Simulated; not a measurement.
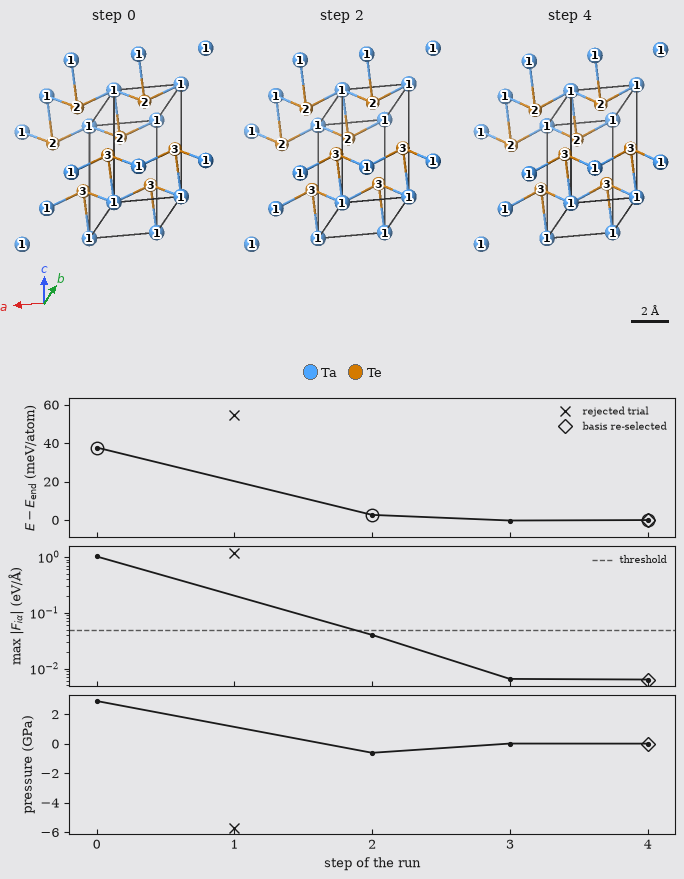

Frames of a relaxation of crystalline TaTe2 (a generated structure, set up in P-3m1) (coarse preliminary run), marked on the history of the run. Style: ball-and-stick. Shown: the cell of the calculation, repeated 2 × 2 × 1 with one cell outlined, from a free direction.

Case: S → Te on all its sites, cell and atoms relaxed.

These are results of an electronic-structure code, DFT PBE, scalar-relativistic, plane waves, PAW, not measurements.

The input:
```yaml
crystal:
  lattice:
    - [3.7656766169, 0.0, 0.0]
    - [-1.8828383085, 3.2611716127, 0.0]
    - [0.0, 0.0, 7.560340431]
  atoms:
    - { symbol: Ta, position: [0.0, 0.0, 0.0] }
    - { symbol: Te, position: [0.6666666667, 0.3333333333, 0.7741062342] }
    - { symbol: Te, position: [0.3333333333, 0.6666666667, 0.2258937658] }
basis:
  ecutwfc: 420
kpoints:
  mp_grid: { grid: [6, 6, 4] }
hamiltonian:
  xc: pbe
scf:
  occupations: { method: gaussian, width: 0.1 }
output:
  forces: true
  stress: true
  eigenvalues: true
relax:
  adjacent_minimum: "off"
  f_tol: 0.05
  max_steps: 60
  cell: { stress_tol: 0.5 }
```

Command:
```bash
dft run input.yaml --threads 2 --pin off --max-ram 5120MiB --backend cpu --events-out ev --progress --plain --runs-dir out
```

**Describe the path.**

The largest moves relative to the cell, 0.13 Å, are those of Te2 and Te3. Te2 goes along −c. Ta stays in place. The volume changes by −4.5 %, with a = b 3.766 → 3.677 Å (−2.4 %), c 7.560 → 7.572 Å (+0.2 %). Near-neighbour distances that change, for instance: Ta1–Te2 2.765 → 2.810 Å. Among the angles between lasting bonds that change: Te2–Ta1–Te3 94.2° → 98.3°, Te2–Ta1–Te2 85.8° → 81.7°, Ta1–Te3–Ta1 85.8° → 81.7°. The space group stays P-3m1 (No. 164). After 2 accepted moves (4 points after the start) the energy has fallen by 37.8 meV per atom. The largest force component goes from 1 to 0.0064 eV/Å. The pressure goes from 2.90 to 0.01 GPa. The line search rejected the trial step at point 1 of the run. At 1 point the geometry stayed and the basis and grid were re-selected for the new cell (energy shift of 0.2 meV per atom at most each time). The run took 11 s on 2 threads of Arm Neoverse V1, with other jobs on the host, peak memory 0.41 GiB. From step 0 to 2: Te atoms move most (0.10 Å), volume −1.5 %, energy −35.1 meV per atom. From step 2 to 4: Te atoms move most (0.04 Å), volume −3.1 %, energy −2.7 meV per atom.

```
step  E − E(0), meV/atom  largest force component, eV/Å  pressure, GPa  volume, Å³/atom                      note
   0                0.00                         1.0232           2.90           30.948                          
   1               17.09                         1.2017          -5.71           30.961                  rejected
   2              -35.08                         0.0402          -0.61           30.492                          
   3              -38.01                         0.0066           0.02           29.548                          
   4              -37.77                         0.0064           0.01           29.548  same geometry, new basis
```
